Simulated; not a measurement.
Geometry relaxation, with input and output: FeCo (part 1 of 2)

The run: geometry relaxation of FeCo (Pm-3m, 2 atoms in the cell). Method and program: DFT PBEsol, scalar-relativistic, plane waves, PAW, PAW set soft_1, spin-polarised.

The structure derives from an entry of the Crystallography Open Database. Figures and captions count atoms from 1; the log counts them from 0 in places.

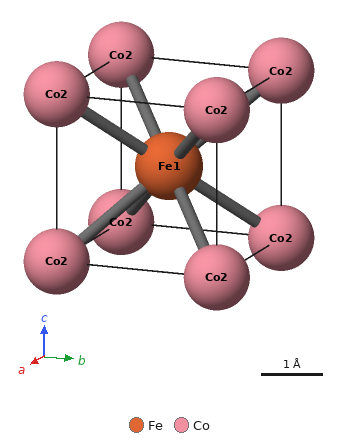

**Figure 1.** The structure as given in the input (ball-and-stick view of the cell of the calculation, seen slightly off an axis; atoms are numbered from 1 in the order of the input). An atom can appear more than once, as a periodic image. Near neighbours in the periodic cell (some may lie outside the picture): Fe has 8 Co at 2.47 Å; Co has 8 Fe at 2.47 Å.

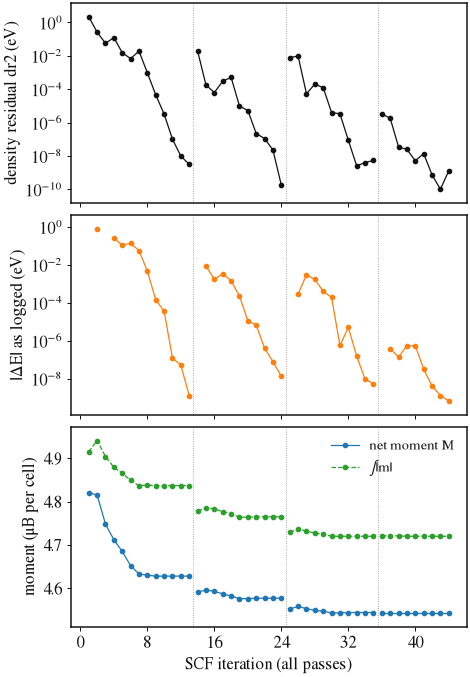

**Figure 2.** Convergence of the self-consistent field: density residual dr2, size of the energy change and magnetic moment against the SCF iteration. The dotted lines part the SCF passes of the relaxation: geometry steps, rejected trials and re-solves on a re-selected basis. The passes take 13, 11, 11 and 9 iterations. The net moment goes from 4.8 to 4.5 μB per cell.

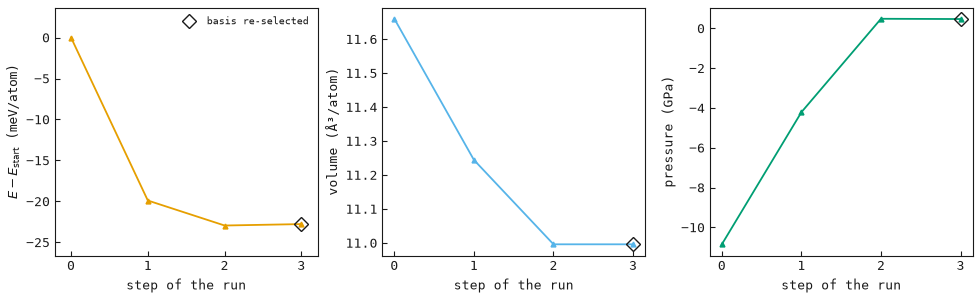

**Figure 3.** Progress of the relaxation, step by step (the first geometry is step 0 here and step 1 in the log).

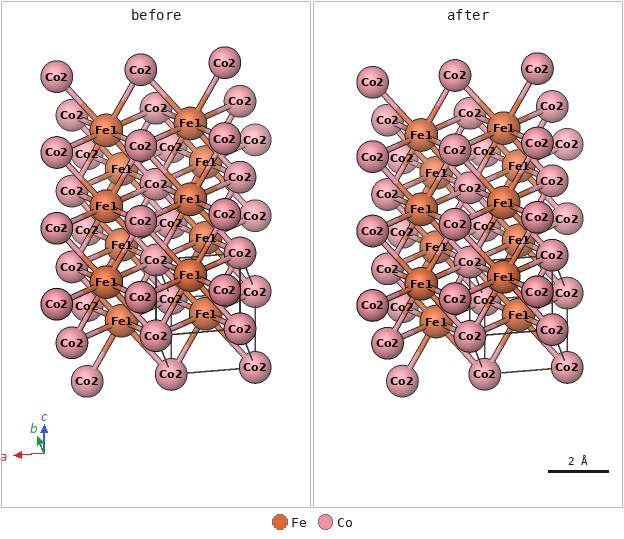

**Figure 4.** Before (left) and after (right) the relaxation, at one scale (ball-and-stick view of the cell of the calculation, repeated 2 × 2 × 3, seen at an oblique angle). The atoms keep their places relative to the cell (all moves are under 0.005 Å). Cell: a = b = c 2.857 → 2.802 Å (−1.9 %). Volume −5.7 %. Among the contacts that change: Fe1–Co2 2.474 → 2.426 Å. The space group stays Pm-3m (No. 221). The energy falls by 22.9 meV per atom in 2 geometry steps. All forces vanish by symmetry, so only the cell relaxes. Pressure: −10.85 GPa at the start and 0.47 GPa at the end. A last SCF at the same geometry on a re-selected plane-wave basis shifts the energy by +0.2 meV per atom. (Atoms are counted from 1 in the order of the input.)

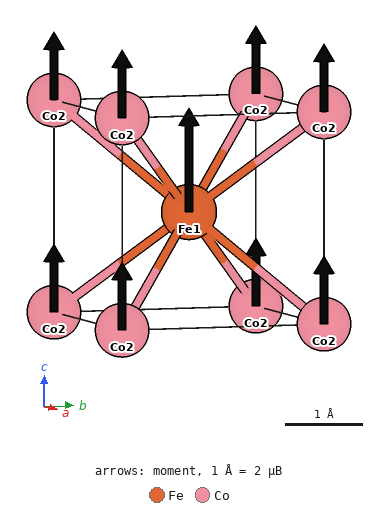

**Figure 5.** Magnetic moments of the sites as black arrows (ball-and-stick view of the cell of the calculation, seen at an oblique angle; atoms are numbered from 1 in the order of the input); small moments hardly show. The run is collinear, so the axis drawn is arbitrary. Site moments: Fe1 (2.77 μB); Co2 (1.82 μB). They are counted near the atoms and needn't add up to the moment of the cell.

The input that produced these results follows, with the program's output.

**The input**
```yaml
crystal:
  lattice:
    - [2.857, 0.0, 0.0]
    - [0.0, 2.857, 0.0]
    - [0.0, 0.0, 2.857]
  atoms:
    - { symbol: Fe, position: [0.5, 0.5, 0.5], spin: 3.17 }
    - { symbol: Co, position: [0.0, 0.0, 0.0], spin: 2.08 }
basis:
  ecutwfc: 520.0
kpoints:
  mp_grid: { grid: [8, 8, 8] }
hamiltonian:
  xc: pbesol
  pseudopotentials: { kind: paw, paw: { folder: soft_1 } }
scf:
  occupations: { method: gaussian, width: 0.1 }
output:
  forces: true
  stress: true
  eigenvalues: true
  populations: true
magnetization:
  spin_polarized: true
relax:
  adjacent_minimum: "off"
  f_tol: 0.05
  max_steps: 80
  cell: { stress_tol: 0.5 }
```

Run as:
```bash
dft run input.yaml --threads 2 --pin off --max-ram 4096MiB --backend cpu --events-out ev --progress --plain --runs-dir out
```

**What the program printed**
```
Warning: [file] the record states the generating functional pbe (its physics header spells it `PBE`), which answers neither for hamiltonian.xc's functional nor for the pbesol family's — results may be inconsistent (PPs are generated against a specific XC)
Warning: [file] the record states the generating functional pbe (its physics header spells it `PBE`), which answers neither for hamiltonian.xc's functional nor for the pbesol family's — results may be inconsistent (PPs are generated against a specific XC)
Engine: dft, aarch64-unknown-linux-gnu
Pseudopotentials: kind: paw
Pseudopotential: Fe, paw, valence charge 16, recommended cutoff 420 eV (normal), [file]
Pseudopotential: Co, paw, valence charge 17, recommended cutoff 420 eV (normal), [file]
Functional definition: PBEsol
  exchange = pbesol_x
  correlation = pbesol_c
Crystal: 2 atoms, lattice volume = 23.320 Å³
Basis set: ecut = 520 eV, 619 PW (Γ), exchange–correlation on 48×48×48 points (8 copies of the dense FFT grid, shifted against one another)
Bands: 24, of which v1, the nominal top of the filled ones, is band 17 counted from 1 (16 counted from 0)
Symmetry: 48 space group operations
Space group: Pm-3m (ITA 221), of the structure as read, at distance tolerance 2.9e-5 Å
Magnetic group: BNS 221.92 (UNI 1594), of the structure as read, at distance tolerance 2.9e-5 Å
k-points: 35 of 512
Non-local potential: Fe, projectors of the file, l = 0: 3, l = 1: 2, l = 2: 3, l = 3: 1
Non-local potential: Co, projectors of the file, l = 0: 3, l = 1: 2, l = 2: 3, l = 3: 1
PAW form: soft (Blöchl's): semilocal exchange-correlation on the pseudo side does not see the compensation charge
PAW frozen core: Fe, regenerated for the run's functional, and the local potential with it (the file was generated under x = pbe(κ = 0.804, μ = 0.2195149727645171), c = pbe(β = 0.06672455060314922))
PAW frozen core: Co, regenerated for the run's functional, and the local potential with it (the file was generated under x = pbe(κ = 0.804, μ = 0.2195149727645171), c = pbe(β = 0.06672455060314922))
PAW one-centre angular grid: Fe, 590 points (default); XC on 64 Gauss nodes
PAW one-centre angular grid: Co, 590 points (default); XC on 64 Gauss nodes
Initial density: superposition of atomic densities (chi_scale 0.1, normalization cell)
Starting moments: Σ|m| = 5.25 μB on 2 of 2 sites
Initial wavefunctions: pseudopotential atomic-orbital guess
Functional: x = pbesol(κ = 0.804, μ = 0.12345679012345678), c = pbesol(β = 0.046)
SCF iter   1: F=—  HF=-9541.688573 eV  |F-HF|=—  |Δ(HF+E_count)|=         —  Δρ=7.83e-2 (↑4.25e-2 ↓7.83e-2)  dr2=2.18e0  dr2_m=1.34e-1  M=4.821 μB ∫|m|=4.915 μB  β_m=0.30  ethr=3.10e-3  ⟨swp⟩=5.2  Hψ=6462  notcnv=0
Mixer restart at iter 1: flushing history
preconditioner: auto → none  [metal: Δε(μ)=0.072 eV  Ē_g=9.835 eV  σ=0.100 eV  W_gap=0.39  n_scr=6 (ndim 8)  ℏωp=31.7 eV  f_vac=0.000  D(μ)=0.55/eV (n_scr^D=0)  sad-step TF]
SCF iter   2: F=—  HF=-9540.889355 eV  |F-HF|=—  |Δ(HF+E_count)|=   7.99e-1  Δρ=3.59e-2 (↑1.87e-2 ↓3.59e-2)  dr2=2.58e-1  dr2_m=9.36e-2  M=4.815 μB ∫|m|=4.941 μB  β_m=0.36  ethr=3.10e-3  ⟨swp⟩=3.1  Hψ=3154  notcnv=0  defer=129
SCF iter   3: F=—  HF=-9541.327616 eV  |F-HF|=—  |Δ(HF+E_count)|=         —  Δρ=1.65e-2 (↑1.65e-2 ↓1.48e-2)  dr2=5.68e-2  dr2_m=3.02e-2  M=4.748 μB ∫|m|=4.904 μB  β_m=0.36  ethr=7.83e-4  ⟨swp⟩=2.7  Hψ=2572  notcnv=0  defer=130
Mixer restart at iter 3: flushing history
SCF iter   4: F=—  HF=-9541.570847 eV  |F-HF|=—  |Δ(HF+E_count)|=   2.43e-1  Δρ=1.85e-2 (↑1.39e-2 ↓1.85e-2)  dr2=1.23e-1  dr2_m=1.21e-2  M=4.712 μB ∫|m|=4.879 μB  β_m=0.35  ethr=1.72e-4  ⟨swp⟩=2.6  Hψ=3305  notcnv=0  defer=132
SCF iter   5: F=—  HF=-9541.681340 eV  |F-HF|=—  |Δ(HF+E_count)|=   1.10e-1  Δρ=7.45e-3 (↑7.45e-3 ↓6.97e-3)  dr2=1.55e-2  dr2_m=5.68e-3  M=4.685 μB ∫|m|=4.866 μB  β_m=0.40  ethr=1.72e-4  ⟨swp⟩=2.1  Hψ=2748  notcnv=0  defer=132
SCF iter   6: F=—  HF=-9541.815908 eV  |F-HF|=—  |Δ(HF+E_count)|=   1.35e-1  Δρ=5.04e-3 (↑4.02e-3 ↓5.04e-3)  dr2=6.80e-3  dr2_m=1.54e-3  M=4.652 μB ∫|m|=4.849 μB  β_m=0.63  ethr=4.69e-5  ⟨swp⟩=2.1  Hψ=3001  notcnv=0  defer=132
SCF iter   7: F=—  HF=-9541.871780 eV  |F-HF|=—  |Δ(HF+E_count)|=   5.59e-2  Δρ=6.21e-3 (↑6.21e-3 ↓5.44e-3)  dr2=1.92e-2  dr2_m=2.81e-4  M=4.633 μB ∫|m|=4.837 μB  β_m=0.45  ethr=2.06e-5  ⟨swp⟩=2.0  Hψ=3240  notcnv=0  defer=130
SCF iter   8: F=—  HF=-9541.867191 eV  |F-HF|=—  |Δ(HF+E_count)|=   4.59e-3  Δρ=1.27e-3 (↑1.27e-3 ↓1.26e-3)  dr2=9.59e-4  dr2_m=1.41e-5  M=4.630 μB ∫|m|=4.838 μB  β_m=0.64  ethr=2.06e-5  ⟨swp⟩=2.5  Hψ=3019  notcnv=0  defer=132
SCF iter   9: F=—  HF=-9541.867334 eV  |F-HF|=—  |Δ(HF+E_count)|=   1.43e-4  Δρ=4.13e-4 (↑1.20e-4 ↓4.13e-4)  dr2=4.59e-5  dr2_m=8.10e-6  M=4.628 μB ∫|m|=4.837 μB  β_m=0.82  ethr=2.90e-6  ⟨swp⟩=1.7  Hψ=2180  notcnv=0  defer=132
SCF iter  10: F=—  HF=-9541.867370 eV  |F-HF|=—  |Δ(HF+E_count)|=   3.56e-5  Δρ=8.18e-5 (↑8.18e-5 ↓7.67e-5)  dr2=3.24e-6  dr2_m=4.03e-7  M=4.628 μB ∫|m|=4.837 μB  β_m=0.82  ethr=1.39e-7  ⟨swp⟩=2.1  Hψ=2155  notcnv=0  defer=132
SCF iter  11: F=—  HF=-9541.867370 eV  |F-HF|=—  |Δ(HF+E_count)|=   1.22e-7  Δρ=2.25e-5 (↑9.16e-6 ↓2.25e-5)  dr2=1.01e-7  dr2_m=3.40e-8  M=4.628 μB ∫|m|=4.837 μB  β_m=0.91  ethr=9.83e-9  ⟨swp⟩=2.1  Hψ=2255  notcnv=0  defer=132
SCF iter  12: F=—  HF=-9541.867370 eV  |F-HF|=—  |Δ(HF+E_count)|=   5.04e-8  Δρ=8.53e-6 (↑1.66e-6 ↓8.53e-6)  dr2=9.75e-9  dr2_m=4.56e-9  M=4.628 μB ∫|m|=4.837 μB  β_m=0.96  ethr=3.07e-10  ⟨swp⟩=2.1  Hψ=2283  notcnv=0  defer=132
SCF iter  13: F=-9541.867370 eV  HF=-9541.867370 eV  |F-HF|=2.91e-9  |Δ(HF+E_count)|=   1.27e-9  Δρ=3.51e-6 (↑7.54e-7 ↓3.51e-6)  dr2=3.17e-9  dr2_m=6.25e-10  M=4.628 μB ∫|m|=4.837 μB  ethr=2.95e-11  ⟨swp⟩=5.9  Hψ=6345  notcnv=0
SCF 1 converged in 13 iterations: F = -9541.867370 eV  dr2 = 3.17e-9
  greatest PAW one-centre occupation: 1.001 electrons in one spin orbital (limit 2), on the Co atom at site 1 (counted from 0), in its partial waves of l = 1
relax step   1: F+E_penalty+E_count = -9541.86736991 eV  Δ(F+E_penalty+E_count) = +0.000e0 eV  max|allowed force component| = 3.517e-29 eV/Å  Δτ_max = 0.0000 Å  P = -10.848 GPa  Ω = 23.320 Å³  (13 SCF iters, dr2 threshold 1.00e-7 eV, accepted)
Crystal: 2 atoms, lattice volume = 22.489 Å³
Initial density: handed on by an earlier stage of this run
Starting moments: Σ|m| = 5.25 μB on 2 of 2 sites; this step starts from the density that it was given
Initial wavefunctions: those handed on with the density
iter 1 solved again at ethr=5.82e-5 eV; its pass at ethr=3.10e-3 eV (dr2=1.92e-2 eV) is discarded
SCF iter   1: F=—  HF=-9541.908887 eV  |F-HF|=—  |Δ(HF+E_count)|=         —  Δρ=8.57e-3 (↑8.57e-3 ↓3.52e-3)  dr2=1.92e-2  dr2_m=2.57e-3  M=4.591 μB ∫|m|=4.778 μB  β_m=0.30  ethr=5.82e-5  ⟨swp⟩=1.0  Hψ=8532  notcnv=0
preconditioner: auto → none  [metal: Δε(μ)=0.012 eV  Ē_g=10.390 eV  σ=0.100 eV  W_gap=0.07  n_scr=6 (ndim 8)  ℏωp=32.3 eV  f_vac=0.000  D(μ)=1.36/eV (n_scr^D=18)]
SCF iter   2: F=—  HF=-9541.900367 eV  |F-HF|=—  |Δ(HF+E_count)|=   8.52e-3  Δρ=1.77e-3 (↑1.68e-3 ↓1.77e-3)  dr2=1.79e-4  dr2_m=4.93e-4  M=4.596 μB ∫|m|=4.786 μB  β_m=0.31  ethr=5.82e-5  ⟨swp⟩=2.1  Hψ=2725  notcnv=0
SCF iter   3: F=—  HF=-9541.902077 eV  |F-HF|=—  |Δ(HF+E_count)|=   1.71e-3  Δρ=1.53e-3 (↑1.08e-3 ↓1.53e-3)  dr2=6.34e-5  dr2_m=3.03e-4  M=4.593 μB ∫|m|=4.783 μB  β_m=0.61  ethr=5.41e-7  ⟨swp⟩=2.1  Hψ=2627  notcnv=0
SCF iter   4: F=—  HF=-9541.905490 eV  |F-HF|=—  |Δ(HF+E_count)|=   3.41e-3  Δρ=1.24e-3 (↑7.65e-4 ↓1.24e-3)  dr2=3.00e-4  dr2_m=9.75e-5  M=4.587 μB ∫|m|=4.777 μB  β_m=0.80  ethr=1.92e-7  ⟨swp⟩=2.0  Hψ=2826  notcnv=0
SCF iter   5: F=—  HF=-9541.906915 eV  |F-HF|=—  |Δ(HF+E_count)|=   1.43e-3  Δρ=9.85e-4 (↑9.85e-4 ↓8.28e-4)  dr2=5.16e-4  dr2_m=1.88e-5  M=4.582 μB ∫|m|=4.772 μB  β_m=0.67  ethr=1.92e-7  ⟨swp⟩=2.1  Hψ=2902  notcnv=0
SCF iter   6: F=—  HF=-9541.907138 eV  |F-HF|=—  |Δ(HF+E_count)|=   2.23e-4  Δρ=2.22e-4 (↑2.22e-4 ↓1.20e-4)  dr2=9.90e-6  dr2_m=2.41e-6  M=4.576 μB ∫|m|=4.764 μB  β_m=0.84  ethr=1.92e-7  ⟨swp⟩=2.1  Hψ=2795  notcnv=0
SCF iter   7: F=—  HF=-9541.907149 eV  |F-HF|=—  |Δ(HF+E_count)|=   1.13e-5  Δρ=1.08e-4 (↑9.92e-5 ↓1.08e-4)  dr2=5.28e-6  dr2_m=2.50e-7  M=4.576 μB ∫|m|=4.764 μB  β_m=0.92  ethr=3.00e-8  ⟨swp⟩=2.1  Hψ=2169  notcnv=0
SCF iter   8: F=—  HF=-9541.907156 eV  |F-HF|=—  |Δ(HF+E_count)|=   6.55e-6  Δρ=3.65e-5 (↑1.26e-5 ↓3.65e-5)  dr2=2.22e-7  dr2_m=8.26e-8  M=4.577 μB ∫|m|=4.765 μB  β_m=0.96  ethr=1.60e-8  ⟨swp⟩=2.6  Hψ=2645  notcnv=0
SCF iter   9: F=—  HF=-9541.907156 eV  |F-HF|=—  |Δ(HF+E_count)|=   4.00e-7  Δρ=1.41e-5 (↑1.41e-5 ↓1.39e-5)  dr2=1.11e-7  dr2_m=7.65e-10  M=4.577 μB ∫|m|=4.765 μB  β_m=0.95  ethr=6.73e-10  ⟨swp⟩=2.0  Hψ=2846  notcnv=0
SCF iter  10: F=—  HF=-9541.907156 eV  |F-HF|=—  |Δ(HF+E_count)|=   7.82e-8  Δρ=7.11e-6 (↑5.53e-6 ↓7.11e-6)  dr2=2.27e-8  dr2_m=2.24e-10  M=4.577 μB ∫|m|=4.765 μB  β_m=0.98  ethr=3.37e-10  ⟨swp⟩=2.1  Hψ=2257  notcnv=0
SCF iter  11: F=-9541.907156 eV  HF=-9541.907156 eV  |F-HF|=1.51e-10  |Δ(HF+E_count)|=   1.33e-8  Δρ=7.10e-7 (↑3.70e-7 ↓7.10e-7)  dr2=1.79e-10  dr2_m=7.15e-12  M=4.577 μB ∫|m|=4.765 μB  ethr=6.87e-11  ⟨swp⟩=2.1  Hψ=5447  notcnv=0
SCF 2 converged in 11 iterations: F = -9541.907156 eV  dr2 = 1.79e-10
relax step   2: F+E_penalty+E_count = -9541.90715607 eV  Δ(F+E_penalty+E_count) = -3.979e-2 eV  max|allowed force component| = 5.949e-30 eV/Å  Δτ_max = 0.0000 Å  P = -4.209 GPa  Ω = 22.489 Å³  energy of the carried Pulay correction = +2.385e-4 eV  (11 SCF iters, dr2 threshold 2.00e-7 eV, accepted)
Crystal: 2 atoms, lattice volume = 21.992 Å³
iter 1 solved again at ethr=2.34e-5 eV; its pass at ethr=3.10e-3 eV (dr2=7.73e-3 eV) is discarded
```

Cost: a run of the PBEsol cell relaxation behind this (2 atoms in its input) took 18 s of wall time on 2 threads of Arm Neoverse N1, with a peak memory of 0.33 GiB. The host was shared with other jobs. The program was a development build.
